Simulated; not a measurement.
```
CELL_PARAMETERS angstrom
0.00000 7.46082 0.00000
8.05348 0.00000 0.00000
0.00000 0.00000 -3.95905
ATOMIC_POSITIONS crystal
Ga 0.00000 0.25000 0.50000
Ga 0.50000 0.75000 0.50000
Ga 0.50000 0.25000 0.50000
Ga 0.00000 0.75000 0.50000
Pt 0.25000 0.25000 0.00000
Pt 0.75000 0.75000 0.00000
Pt 0.75000 0.25000 0.00000
Pt 0.25000 0.75000 0.00000
Pt 0.50000 0.00000 0.00000
Pt 0.00000 0.50000 0.00000
Ga 0.00000 0.00000 0.00000
Ga 0.50000 0.50000 0.00000
Pt 0.22500 0.00000 0.50000
Pt 0.72500 0.50000 0.50000
Pt 0.77500 0.00000 0.50000
Pt 0.27500 0.50000 0.50000
```

Space group Cmmm; not relaxed (largest force 1.2 eV/Å); computed pressure about −8 GPa in this cell; computed without spin polarisation.

Level of theory: DFT, PAW plane waves, LDA.

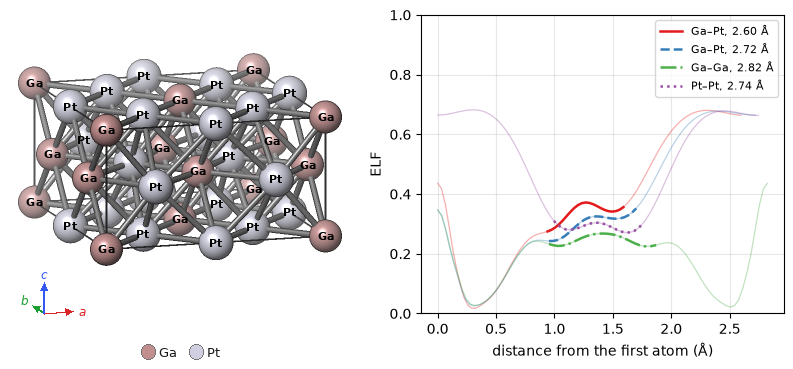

Ga$_{3}$Pt$_{5}$. ELF along straight lines between neighbouring atoms. Thin, pale parts lie inside the atomic spheres. The structure is drawn too.

Core electrons are frozen (PAW), and the valence fields are smoothed inside the atomic spheres.

Compare the contacts.

Answer. Ga–Pt (2.60 Å): the ELF is about 0.35 at the midpoint.
Ga–Pt (2.72 Å): the ELF is about 0.35 at the midpoint.
Ga–Ga (2.82 Å): the ELF is about 0.25 at the midpoint; no shared electron pair shows on this line.
Pt–Pt (2.74 Å): the ELF is about 0.30 at the midpoint (no localised pair shows between them).

Time and hardware: the run behind this (8 atoms in its input) took 1.7 min of wall time on one thread (processor not recorded). The program was a development build.
